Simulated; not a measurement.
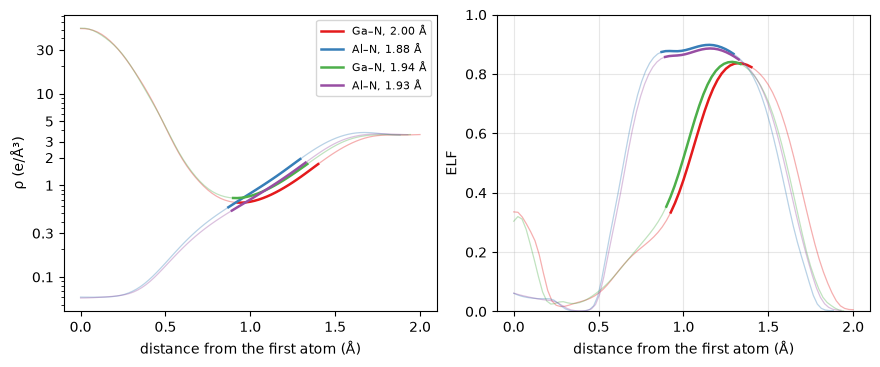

Al$_{12}$Ga$_{4}$N$_{15}$ (cell with a defect). Valence electron density and electron localisation function along straight lines between neighbouring atoms. Thin, pale parts lie inside the atomic spheres.

Spin-polarised.

Method: DFT PBE, scalar-relativistic, plane waves, PAW.

In a PAW calculation such maps are meaningful between the atoms, not at the nuclei.

The calculation's input:

```
crystal:
  lattice:
    - [5.0794255025, 0.0, 5.4552194158]
    - [5.0865818024, 0.0, -5.4555769118]
    - [-5.0830036525, 6.3021119177, 0.000178748]
  atoms:
    - { symbol: Al, position: [0.4584340707, 0.2916011429, 0.2495191876] }
    - { symbol: Al, position: [0.708914883, 0.5420819552, 0.7504808124] }
    - { symbol: Al, position: [0.9620807771, 0.7947404508, 0.2503575149] }
    - { symbol: Al, position: [0.2117232622, 0.0443829359, 0.7496424851] }
    - { symbol: Al, position: [0.5481985137, 0.7012621313, 0.2580144399], spin: 0.75 }
    - { symbol: Al, position: [0.7901840737, 0.9432476913, 0.7419855601], spin: 0.75 }
    - { symbol: Al, position: [0.0402627211, 0.2082026784, 0.249853665] }
    - { symbol: Al, position: [0.2904090561, 0.4583490134, 0.750146335] }
    - { symbol: Al, position: [0.421829154, 0.0923598734, 0.5], spin: 0.75 }
    - { symbol: Al, position: [0.6668184272, 0.3326279613, -0.0017307866] }
    - { symbol: Al, position: [0.9175793577, 0.5880364448, 0.5] }
    - { symbol: Al, position: [0.1685492138, 0.8343587479, 0.0017307866] }
    - { symbol: Ga, position: [0.583376173, 0.9176923071, 0.0053161083] }
    - { symbol: Ga, position: [0.8137568486, 0.164405282, 0.5], spin: 0.75 }
    - { symbol: Ga, position: [0.0780600647, 0.4123761988, -0.0053161083] }
    - { symbol: Ga, position: [0.3356651082, 0.6671285667, 0.5] }
    - { symbol: "N", position: [0.8832326693, 0.2135361253, -0.0089762511] }
    - { symbol: "N", position: [0.1391148592, 0.4739075099, 0.5] }
    - { symbol: "N", position: [0.3922089205, 0.7225123765, 0.0089762511] }
    - { symbol: "N", position: [0.2689884272, 0.1030164305, 0.2491645056] }
    - { symbol: "N", position: [0.5198239216, 0.3538519249, 0.7508354944] }
    - { symbol: "N", position: [0.775555233, 0.6025379169, 0.2478184589] }
    - { symbol: "N", position: [0.0277367741, 0.854719458, 0.7521815411] }
    - { symbol: "N", position: [0.8585090248, 0.020014365, 0.2547999274] }
    - { symbol: "N", position: [0.1037090974, 0.2652144376, 0.7452000726] }
    - { symbol: "N", position: [0.3514229101, 0.5117363447, 0.2449721854] }
    - { symbol: "N", position: [0.6064507248, 0.7667641594, 0.7550278146] }
    - { symbol: "N", position: [0.475667589, 0.1505073085, 0.0009766637] }
    - { symbol: "N", position: [0.7230047801, 0.4115542931, 0.5] }
    - { symbol: "N", position: [0.9746909254, 0.6495306449, -0.0009766637] }
    - { symbol: "N", position: [0.2330577092, 0.9030279376, 0.5] }
  host:
    lattice:
      - [5.0830036525, 0.0, -0.000178748]
      - [0.0, 3.1510559588, 0.0]
      - [-0.00357815, 0.0, 5.4553981638]
    atoms:
      - { symbol: Al, position: [0.5001730955, 0.5, 0.1672992372] }
      - { symbol: Al, position: [0.000652717, 0.5, 0.835034312] }
      - { symbol: Al, position: [0.0009449671, 0.0, 0.3314836944] }
      - { symbol: Ga, position: [0.4994078357, 0.0, 0.6662203239] }
      - { symbol: "N", position: [0.1100961152, 0.0, 0.6662733442] }
      - { symbol: "N", position: [0.1228290369, 0.5, 0.1671683462] }
      - { symbol: "N", position: [0.6258355394, 0.5, 0.841234153] }
      - { symbol: "N", position: [0.6236596932, 0.0, 0.3252875891] }
basis:
  ecutwfc: 420
  xc_grid: 2
kpoints:
  mp_grid: { grid: [2, 2, 2], shift: [0.5, 0.5, 0.5] }
hamiltonian:
  xc: pbe
scf:
  occupations: { method: gaussian, width: 0.01 }
output:
  forces: true
  stress: false
  eigenvalues: true
  populations: true
  charged_corrections:
    defect_position: [0.63818473, 0.97191139, 0.5]
    epsilon: [[10.1413, 0.0, -0.0057], [0.0, 8.7777, 0.0], [-0.0057, 0.0, 8.8157]]
  write_density: true
  write_potential: true
  elf: true
  volumetric_format: npy
magnetization:
  spin_polarized: true
relax:
  adjacent_minimum: "off"
  f_tol: 0.025
  max_steps: 45
```

Command:

```sh
dft run input.yaml --threads 4 --pin off --max-ram 10240MiB --backend cpu --events-out ev --progress --plain --runs-dir out
```

### Compare the contacts.

Ga–N (2.00 Å): ρ is about 0.66 e/Å³ halfway; the ELF peaks at about 0.85 in the valence shell of N, 0.7 Å from its nucleus, and is about 0.45 at the midpoint.
Al–N (1.88 Å): ρ is about 0.7 e/Å³ halfway; the ELF peaks at about 0.90 between the atoms, as expected for a polar covalent bond.
Ga–N (1.94 Å): the density is about 0.74 e/Å³ at the midpoint; the ELF peaks at about 0.85 in the valence shell of N, 0.7 Å from its nucleus, and is about 0.45 at the midpoint.
Al–N (1.93 Å): the density is about 0.64 e/Å³ at the midpoint; the ELF peaks at about 0.90 in the valence shell of N, 0.8 Å from its nucleus, and is about 0.85 at the midpoint.

Run time: the PBE relaxation behind this (31 atoms in its input) took 32 s on 4 threads of Arm Neoverse V2, with a peak memory of 1.1 GiB. The machine was shared with other jobs. The program was a development build.
